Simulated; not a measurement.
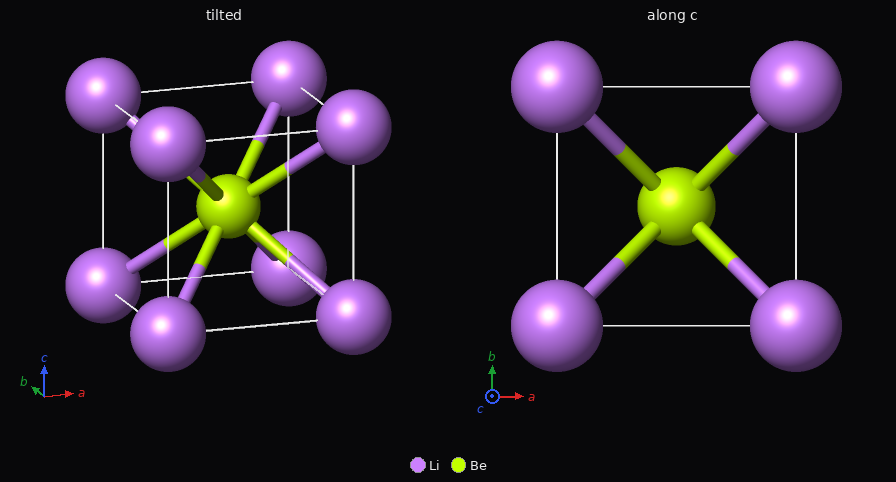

Ball-and-stick drawing of the structure, looking slightly off an axis and along the c axis. The parallelepiped is the conventional unit cell.

LiBe, space group Pm-3m (No. 221), a = 2.86 Å, b = 2.86 Å, c = 2.86 Å, α = 90.00°, β = 90.00°, γ = 90.00°.

Setup: DFT PBE, scalar-relativistic, plane waves, PAW; 420 eV cutoff, a 14×14×14 grid in reciprocal space, Gaussian smearing of 0.1 eV, no spin polarisation.

### How large a gap does the method give, if there is one?

No gap: in this calculation bands cross the Fermi level.

### How far is the cell from zero pressure?

The computed pressure is -2.1 GPa (stretched: it would shrink).

Source of the structure: a structure listed in the Materials Project. The cell was then strained or its atoms displaced on purpose. It went into a calculation with the program.

Time and hardware: the PBE single point behind this (2 atoms in its input) needed 3.3 s on one thread (processor not recorded). The program was a development build.
